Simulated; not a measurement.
**ZrAl12Ga11N24: single-point calculation (part 1 of 2)**

- system: ZrAl12Ga11N24 (defect cell, 48 atoms in the cell)
- method: DFT PBE, scalar-relativistic, plane waves, PAW, spin-polarised

The structure derives from a Materials Project entry.

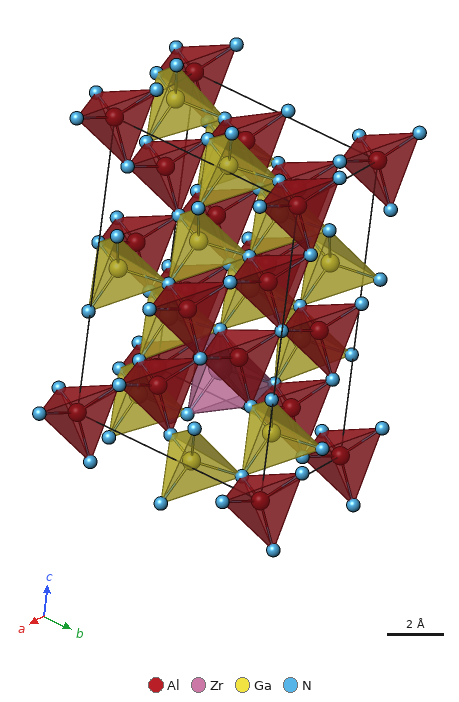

**Figure 1.** The structure as given in the input (polyhedral view of the cell of the calculation, seen slightly off an axis; polyhedra are completed across the faces of the cell). An atom can appear more than once, as a periodic image.

Summary

```tsv
quantity	value
outcome	converged
electrons treated	311
free energy	−61505.4871 eV
Fermi energy	12.569 eV
gap on the k-point mesh	none (metallic)
net moment of the cell	0.75 μB
integrated absolute moment	0.82 μB
largest force (length of the vector)	0.040 eV/Å
hardware	4 threads of Arm Neoverse V2, 24 GiB of memory available, shared host
wall time	3.1 min (CPU time 12 min)
peak memory	3.1 GiB
```

Input
```yaml
crystal:
  lattice:
    - [-4.717924, 2.723895, 5.096894]
    - [4.717924, -2.723895, 5.096894]
    - [4.717924, 8.171684, -5.096893]
  atoms:
    - { symbol: Al, position: [0.5039518629, 0.4992684979, -0.004531986] }
    - { symbol: Al, position: [0.99788126, 0.9976448032, -0.000206836] }
    - { symbol: Al, position: [0.8331960454, 0.3321907125, 0.16683758] }
    - { symbol: Al, position: [0.3322009381, 0.8418172415, 0.1667526988] }
    - { symbol: Al, position: [0.1647083988, 0.1644572118, 0.3338812879] }
    - { symbol: Al, position: [0.6750741473, 0.670493324, 0.3379776158] }
    - { symbol: Al, position: [0.5005604311, 0.9996907565, 0.5010163895] }
    - { symbol: Al, position: [1.0010473986, 0.4997439448, 0.500564708] }
    - { symbol: Al, position: [0.8338967389, 0.8328095665, 0.6672654328] }
    - { symbol: Al, position: [0.3334000387, 0.3322347117, 0.6662589022] }
    - { symbol: Al, position: [0.1662432328, 0.6655364489, 0.8323716814] }
    - { symbol: Al, position: [0.6672151243, 0.165944697, 0.8329286043] }
    - { symbol: Zr, position: [0.2692400598, 0.4265491845, 0.1669954063], spin: 0.18 }
    - { symbol: Ga, position: [0.7462998904, 0.9147410072, 0.1666567691] }
    - { symbol: Ga, position: [0.5865989668, 0.2475299654, 0.3373945984] }
    - { symbol: Ga, position: [0.0801856559, 0.7524977496, 0.3350514097] }
    - { symbol: Ga, position: [0.9150293015, 0.083222875, 0.5007582893] }
    - { symbol: Ga, position: [0.4170886174, 0.5851358084, 0.5073804302] }
    - { symbol: Ga, position: [0.2481729627, 0.9154331958, 0.6662496207] }
    - { symbol: Ga, position: [0.7487015696, 0.4159026254, 0.6672294261] }
    - { symbol: Ga, position: [0.5809246298, 0.7493027256, 0.8326635968] }
    - { symbol: Ga, position: [0.0763922949, 0.2445413101, 0.8260809769] }
    - { symbol: Ga, position: [0.9114855682, 0.5840684459, -0.0019382019] }
    - { symbol: Ga, position: [0.4156972133, 0.0773440666, -0.0038829178] }
    - { symbol: "N", position: [0.0535864101, 0.2170260304, 0.1669103067], spin: 0.2 }
    - { symbol: "N", position: [0.5484172284, 0.7155560803, 0.1666759903] }
    - { symbol: "N", position: [0.3907657384, 0.0585643753, 0.3360212582] }
    - { symbol: "N", position: [0.892410402, 0.5554529452, 0.33358575] }
    - { symbol: "N", position: [0.7244943545, 0.8920733219, 0.5021395082] }
    - { symbol: "N", position: [0.2227396204, 0.3886815276, 0.5003081267] }
    - { symbol: "N", position: [0.0561117212, 0.7226109996, 0.6663356656] }
    - { symbol: "N", position: [0.5565228585, 0.2229062292, 0.667096206] }
    - { symbol: "N", position: [0.3890711122, 0.5567102345, 0.8313436582] }
    - { symbol: "N", position: [0.8892432734, 0.0552472389, 0.8332933402] }
    - { symbol: "N", position: [0.725638039, 0.3885230621, -5.36349e-05] }
    - { symbol: "N", position: [0.2216182882, 0.8893619453, -0.0024766371] }
    - { symbol: "N", position: [0.316856988, 0.3058716229, -0.017520423], spin: 0.2 }
    - { symbol: "N", position: [0.809235394, 0.8148117991, -0.0005549287] }
    - { symbol: "N", position: [0.6439040609, 0.1476638972, 0.1666890163] }
    - { symbol: "N", position: [0.1398247067, 0.6664524486, 0.1663511413], spin: 0.2 }
    - { symbol: "N", position: [0.9763675671, 0.9818468912, 0.3338987248] }
    - { symbol: "N", position: [0.5014605267, 0.4895613775, 0.3510327925], spin: 0.2 }
    - { symbol: "N", position: [0.314323163, 0.8141235725, 0.4998370833] }
    - { symbol: "N", position: [0.8174833781, 0.31529093, 0.5025044701] }
    - { symbol: "N", position: [0.6507284548, 0.6491164466, 0.6700262343] }
    - { symbol: "N", position: [0.1474327312, 0.1458058947, 0.6634275259] }
    - { symbol: "N", position: [0.9812189798, 0.4810617749, 0.8335367536] }
    - { symbol: "N", position: [0.4816146116, 0.9796863319, 0.8310268995] }
magnetization:
  spin_polarized: true
basis:
  ecutwfc: 420
  fft_grid_basis: typed
kpoints:
  mp_grid: { grid: [2, 2, 2] }
hamiltonian:
  xc: pbe
  pseudopotentials: { kind: paw }
scf:
  occupations: { method: gaussian, width: 0.05 }
output:
  forces: true
  stress: false
  eigenvalues: true
  bader: true
  write_density: true
  volumetric_format: npy
  populations: true
```

Run as:
```bash
dft run input.yaml --threads 4 --pin off --max-ram 10240MiB --backend cpu --events-out ev --progress --plain --runs-dir out
```

What the program printed
```
Engine: dft, aarch64-unknown-linux-gnu
Pseudopotentials: kind: paw
Pseudopotential: Al, paw, valence charge 3, recommended cutoff 420 eV (normal), Al.paw
Pseudopotential: Zr, paw, valence charge 12, recommended cutoff 420 eV (normal), Zr.paw
Pseudopotential: Ga, paw, valence charge 13, recommended cutoff 420 eV (normal), Ga.paw
Pseudopotential: N, paw, valence charge 5, recommended cutoff 420 eV (normal), N.paw
Functional definition: PBE
  parameter kappa = 0.804
  parameter beta = 0.06672455060314922
  exchange = pbe_x(kappa = kappa, mu = beta*pi^2/3)
  correlation = pbe_c(beta = beta)
Crystal: 48 atoms, lattice volume = 524.007 Å³
Basis set: ecut = 420 eV, 10241 PW (Γ), exchange–correlation on 100×100×144 points (8 copies of the dense FFT grid, shifted against one another)
Bands: 204, of which v1, the nominal top of the filled ones, is band 156 counted from 1 (155 counted from 0)
Symmetry: 1 space group operations
Space group: P1 (ITA 1), of the structure as read, at distance tolerance 8.1e-5 Å
Magnetic group: BNS 1.1 (UNI 1), of the structure as read, at distance tolerance 8.1e-5 Å
k-points: 8
Non-local potential: Al, projectors of the file, l = 0: 2, l = 1: 2, l = 2: 1
Non-local potential: Zr, projectors of the file, l = 0: 3, l = 1: 2, l = 2: 2, l = 3: 2
Non-local potential: Ga, projectors of the file, l = 0: 2, l = 1: 2, l = 2: 3, l = 3: 1
Non-local potential: N, projectors of the file, l = 0: 2, l = 1: 2, l = 2: 1
PAW form: soft (Blöchl's): semilocal exchange-correlation on the pseudo side does not see the compensation charge
PAW one-centre angular grid: Al, 110 points (default); XC on 64 Gauss nodes
PAW one-centre angular grid: Zr, 590 points (default); XC on 64 Gauss nodes
PAW one-centre angular grid: Ga, 590 points (default); XC on 64 Gauss nodes
PAW one-centre angular grid: N, 110 points (default); XC on 64 Gauss nodes
Initial density: superposition of atomic densities (chi_scale 0.1, normalization cell, long waves kept (reshape's long-wave potential 0.18 eV rms))
Starting moments: Σ|m| = 0.98 μB on 5 of 48 sites
Initial wavefunctions: pseudopotential atomic-orbital guess
Functional: x = pbe(κ = 0.804, μ = 0.2195149727645171), c = pbe(β = 0.06672455060314922)
SCF iter   1: F=—  HF=-61506.616201 eV  |F-HF|=—  |Δ(HF+E_count)|=         —  Δρ=5.84e-2 (↑5.79e-2 ↓5.84e-2)  dr2=7.75e1  dr2_m=9.65e-2  M=0.500 μB ∫|m|=0.537 μB  β_m=0.30  ethr=3.10e-3  ⟨swp⟩=6.0  Hψ=13531  notcnv=0  defer=205
Mixer restart at iter 1: flushing history
preconditioner: auto → Kerker (q_TF=auto, 2.501 Å⁻¹)  [metal: Δε(μ)=0.043 eV  Ē_g=15.949 eV  σ=0.050 eV  W_gap=0.44  n_scr=134 (ndim 8)  ℏωp=28.2 eV  f_vac=0.000  D(μ)=7.27/eV (n_scr^D=32)]
spin=Collinear: Kerker preconditioning applied to the charge; magnetization (m = ρ↑ − ρ↓) channel mixes plain (no charge-response kernel on spin).
SCF iter   2: F=—  HF=-61501.073439 eV  |F-HF|=—  |Δ(HF+E_count)|=    5.54e0  Δρ=3.60e-2 (↑3.55e-2 ↓3.60e-2)  dr2=3.09e1  dr2_m=7.01e-2  M=0.750 μB ∫|m|=0.769 μB  β_m=0.51  ethr=3.10e-3  ⟨swp⟩=2.2  Hψ=5289  notcnv=0  defer=677
preconditioner: auto → Resta (q_TF=auto, 2.501 Å⁻¹)  ε∞=4.2  [insulator: Δε(μ)=0.082 eV  Ē_g=15.678 eV  σ=0.050 eV  W_gap=0.75  n_scr=134 (ndim 8)  ℏωp=28.2 eV  f_vac=0.000  D(μ)=5.78/eV (n_scr^D=32)  ε∞_Penn≈4.2]
spin=Collinear: Resta preconditioning applied to the charge; magnetization (m = ρ↑ − ρ↓) channel mixes plain (no charge-response kernel on spin).
SCF iter   3: F=—  HF=-61504.925969 eV  |F-HF|=—  |Δ(HF+E_count)|=    3.85e0  Δρ=1.21e-2 (↑1.17e-2 ↓1.21e-2)  dr2=2.90e0  dr2_m=6.29e-3  M=0.750 μB ∫|m|=0.797 μB  β_m=0.69  ethr=3.10e-3  ⟨swp⟩=3.0  Hψ=5911  notcnv=0  defer=677
SCF iter   4: F=—  HF=-61505.412010 eV  |F-HF|=—  |Δ(HF+E_count)|=   4.86e-1  Δρ=3.37e-3 (↑3.37e-3 ↓3.29e-3)  dr2=2.08e-1  dr2_m=3.79e-4  M=0.750 μB ∫|m|=0.808 μB  β_m=0.84  ethr=9.33e-4  ⟨swp⟩=2.1  Hψ=4492  notcnv=0  defer=681
SCF iter   5: F=—  HF=-61505.482532 eV  |F-HF|=—  |Δ(HF+E_count)|=   7.05e-2  Δρ=1.24e-3 (↑1.24e-3 ↓1.23e-3)  dr2=3.24e-2  dr2_m=7.25e-5  M=0.750 μB ∫|m|=0.818 μB  β_m=0.79  ethr=6.69e-5  ⟨swp⟩=2.0  Hψ=5831  notcnv=0  defer=681
SCF iter   6: F=—  HF=-61505.485700 eV  |F-HF|=—  |Δ(HF+E_count)|=   3.17e-3  Δρ=5.01e-4 (↑5.01e-4 ↓4.96e-4)  dr2=4.54e-3  dr2_m=1.04e-5  M=0.750 μB ∫|m|=0.820 μB  β_m=0.79  ethr=1.04e-5  ⟨swp⟩=2.0  Hψ=5643  notcnv=0  defer=681
SCF iter   7: F=—  HF=-61505.486862 eV  |F-HF|=—  |Δ(HF+E_count)|=   1.16e-3  Δρ=1.30e-4 (↑1.30e-4 ↓1.26e-4)  dr2=3.50e-4  dr2_m=6.66e-7  M=0.750 μB ∫|m|=0.820 μB  β_m=0.89  ethr=1.46e-6  ⟨swp⟩=2.0  Hψ=5382  notcnv=0  defer=681
SCF iter   8: F=—  HF=-61505.487120 eV  |F-HF|=—  |Δ(HF+E_count)|=   2.58e-4  Δρ=8.19e-5 (↑8.19e-5 ↓8.14e-5)  dr2=1.27e-4  dr2_m=1.39e-7  M=0.750 μB ∫|m|=0.820 μB  β_m=0.73  ethr=1.13e-7  ⟨swp⟩=2.0  Hψ=5689  notcnv=0  defer=681
SCF iter   9: F=—  HF=-61505.487084 eV  |F-HF|=—  |Δ(HF+E_count)|=   3.55e-5  Δρ=1.69e-5 (↑1.66e-5 ↓1.69e-5)  dr2=5.16e-6  dr2_m=1.12e-7  M=0.750 μB ∫|m|=0.820 μB  β_m=0.82  ethr=4.07e-8  ⟨swp⟩=2.0  Hψ=5650  notcnv=0  defer=681
SCF iter  10: F=—  HF=-61505.487117 eV  |F-HF|=—  |Δ(HF+E_count)|=   3.28e-5  Δρ=6.98e-6 (↑6.98e-6 ↓6.72e-6)  dr2=9.26e-7  dr2_m=4.77e-9  M=0.750 μB ∫|m|=0.820 μB  β_m=0.76  ethr=1.66e-9  ⟨swp⟩=2.0  Hψ=5689  notcnv=0  defer=681
SCF iter  11: F=—  HF=-61505.487117 eV  |F-HF|=—  |Δ(HF+E_count)|=   2.14e-7  Δρ=3.13e-6 (↑3.13e-6 ↓3.08e-6)  dr2=1.97e-7  dr2_m=9.26e-10  M=0.750 μB ∫|m|=0.820 μB  β_m=0.70  ethr=2.98e-10  ⟨swp⟩=2.0  Hψ=5661  notcnv=0  defer=681
SCF iter  12: F=-61505.487117 eV  HF=-61505.487117 eV  |F-HF|=6.90e-9  |Δ(HF+E_count)|=   3.74e-9  Δρ=1.02e-6 (↑1.02e-6 ↓9.70e-7)  dr2=2.02e-8  dr2_m=1.81e-10  M=0.750 μB ∫|m|=0.820 μB  ethr=3.22e-11  ⟨swp⟩=11.8  Hψ=17384  notcnv=0
SCF 1 converged in 12 iterations: F = -61505.487117 eV  dr2 = 2.02e-8
  greatest PAW one-centre occupation: 0.996 electrons in one spin orbital (limit 2), on the Zr atom at site 12 (counted from 0), in its partial waves of l = 0
```

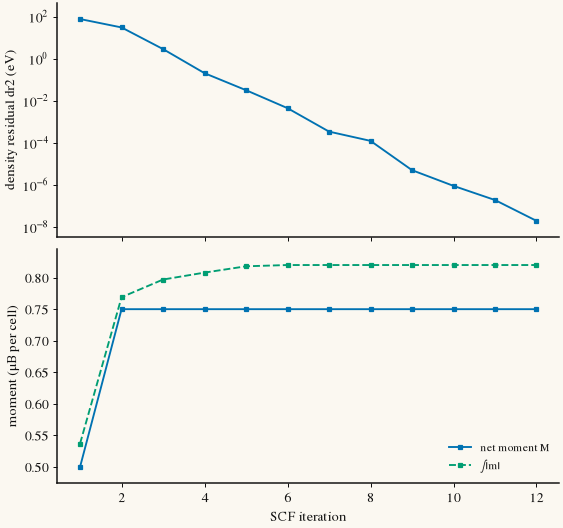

**Figure 2.** Convergence of the self-consistent field: density residual dr2 and magnetic moment against the SCF iteration. The residual falls at every step. The net moment goes from 0.5 to 0.8 μB per cell.

```
SCF converged after 12 iterations
Magnetization: 0.7500 μB (155.8750 up, 155.1250 down)
Absolute magnetization: 0.8209 μB (∫|ρ↑−ρ↓|, with the PAW one-centre terms)
Spin contamination: 0.0020 ħ² per cell (⟨S²⟩ above its minimum at these occupations)
Per-site moments (μB) at R_I (Å): [(0.0011884882803867268, 0.7744458516396912), (0.0012621492192390728, 0.7804013802776782), (0.0035289320435730933, 0.7850782568074598), (0.0022837497913370235, 0.7732668737747775), (0.001148889878353792, 0.7800561820908896), (0.0011000297520692259, 0.7747123297742181), (0.00036705890113693425, 0.7792427715383156), (0.0001861062241379583, 0.7778618218008844), (0.00012069394978602976, 0.7771943313284246), (0.00012911158481272278, 0.7770771874058617), (0.0003542941158885627, 0.779323656303109), (0.00018258205447217515, 0.7778600287510647), (0.18358366112098135, 0.8440181288506065), (0.0006249467751218061, 0.7952837602242852), (0.0014092944096531714, 0.7913307740631857), (0.002145728715895642, 0.7923666157193842), (0.0004868958283100983, 0.7898815831601756), (0.0037925466990808157, 0.7916191785869243), (0.00014655319682404144, 0.7945625794495796), (0.00014532619355753378, 0.7947091112488671), (0.0005059253134511581, 0.7899202776037438), (0.0038628635816764165, 0.7912463562645511), (0.0023653031018664836, 0.791404943704616), (0.0012875950577399668, 0.7916008803411105), (0.0016849038150285101, 0.7807944280675669), (-0.000562758032644701, 0.7925560973846685), (0.0030748113343829187, 0.781114016498532), (-0.0008979106208800454, 0.7800623982408091), (0.0008436147806467852, 0.780005495212314), (0.0024206739557024117, 0.7832188692992497), (-9.725174542668878e-6, 0.783660201005639), (-1.0570237770426548e-5, 0.7836589863157728), (0.0009406566390235513, 0.779974689670887), (0.002304877865942755, 0.7832594547819874), (-0.0008130878807984746, 0.7800520624406243), (0.003028492114384601, 0.7810179125109926), (-0.0019402457350875747, 0.7744458516396912), (0.0037069279789903394, 0.7804013802776782), (0.0016079225819392673, 0.7857031918788409), (0.007010142012103593, 0.7732668737747775), (0.0034198098432007716, 0.7800561820908896), (-0.0029188108930906734, 0.7747123297742181), (0.0008536417771528229, 0.7792427715383156), (0.000214159137239321, 0.7778618218008844), (0.0012708990569683402, 0.7771943313284246), (0.0014384745670375182, 0.7770771874058617), (0.0007719595111252123, 0.779323656303109), (0.0003158817246732341, 0.7778600287510647)]
Free energy (F): -61505.487117 eV
Harris-Foulkes:  -61505.487117 eV  (|F-HF|=6.90e-9)
Internal energy: -61505.484661 eV  (E = F + TS)
E sigma→0 (E₀):  -61505.485889 eV
Entropy (-TS):   -0.002456 eV (-0.051 meV/atom)
Fermi energy:    12.568697 eV
--- Per-component energies (eV) ---
  E_band       = 4.448220
  E_kinetic    = 5116.687885
  E_local      = -29365.947931  (includes V_loc(G=0)·N_el)
  E_nonlocal   = 6010.724390
  E_hartree    = 13239.500086
  E_xc         = -2868.588438
  E_vxc        = -3049.110927  (∫ρ·V_xc dr)
  E_paw        = -33545.949372  (= ΣΔE_a)
  E_vpaw       = -5186.911352  (= ΣTr[D̂ρ^β])
  E_aug_tail   = 0.001754  (compensation charges beyond the density's cutoff)
  E_ewald      = -20091.913035
  E_smearing   = -0.002456  (= −TS)
  E_closure    = -0.000000  (closes the sum)
  Σ components = -61505.487117   (vs F -61505.487117, Δ=0.00e0)
--- Forces (eV/Å), atoms counted from 1 ---
  atom   1  Al    -0.00950500     0.00692791     0.01425003
  atom   2  Al    -0.00372352     0.00985959    -0.00970269
  atom   3  Al    -0.00031514    -0.00084841     0.01522720
  atom   4  Al     0.00783079    -0.01039198    -0.01202830
  atom   5  Al    -0.00638950    -0.00645648    -0.00245705
  atom   6  Al    -0.01926612     0.00794386     0.02527366
  atom   7  Al     0.01299838     0.00262375     0.00185597
  atom   8  Al    -0.00163545    -0.00365701     0.00740709
  atom   9  Al     0.00391894     0.00646806     0.00085956
  atom  10  Al     0.00000666    -0.00276666     0.00420070
  atom  11  Al     0.00588206     0.00458783    -0.00130935
  atom  12  Al    -0.00085559     0.00230885     0.00211711
  atom  13  Zr    -0.02191441     0.02451203    -0.02128668
  atom  14  Ga    -0.00386944    -0.00140915    -0.00400808
  atom  15  Ga    -0.01218655    -0.00257257    -0.00093451
  atom  16  Ga    -0.01298143    -0.01059516    -0.00620737
  atom  17  Ga    -0.00289080     0.00157862     0.00138081
  atom  18  Ga     0.00799745     0.00713075    -0.00441360
  atom  19  Ga    -0.00775117    -0.00369548     0.00079550
  atom  20  Ga    -0.00170177     0.00238761    -0.00325213
  atom  21  Ga     0.00464600     0.00658799     0.00019048
  atom  22  Ga    -0.00337583    -0.01308000     0.00141447
  atom  23  Ga     0.01017047     0.01307359     0.00023400
  atom  24  Ga    -0.00623231     0.00878544    -0.00302930
  atom  25  N     -0.00463759    -0.00100104     0.00125662
  atom  26  N      0.00580199     0.00815623    -0.00675586
  atom  27  N     -0.01168805     0.00991044    -0.00581628
  atom  28  N      0.00357914     0.00083233    -0.00068841
  atom  29  N     -0.00385758    -0.00428936    -0.00759908
  atom  30  N      0.00287964     0.00142702     0.00164419
  atom  31  N     -0.00112807    -0.00104913    -0.00022342
  atom  32  N      0.00184753     0.00149906     0.00260492
  atom  33  N     -0.00263415    -0.00013078     0.00126366
  atom  34  N     -0.00365466    -0.00753273    -0.00160139
  atom  35  N      0.00359903    -0.00734109    -0.00599758
  atom  36  N     -0.00758790    -0.00998286     0.00346610
  atom  37  N     -0.00103656    -0.01792340    -0.00559175
  atom  38  N      0.00275796    -0.01082068     0.00435780
  atom  39  N      0.00465631    -0.00083159    -0.00150533
  atom  40  N      0.02894539     0.00858897     0.01156691
  atom  41  N      0.00390093     0.00792862     0.00816208
  atom  42  N      0.03920588    -0.00412823    -0.00264414
  atom  43  N     -0.00285169    -0.00147889     0.00335734
  atom  44  N      0.00145737    -0.00440167    -0.00468603
  atom  45  N     -0.00099942    -0.00754135     0.00121142
  atom  46  N      0.00287048     0.00084484    -0.00139410
  atom  47  N     -0.00263615    -0.00751070     0.00266203
  atom  48  N      0.00235281    -0.00252777    -0.00360115
  max |Σ_I F_I| component: 2.61e-5 eV/Å
--- Band table (eV; the first three rows and the last of 16) ---
```
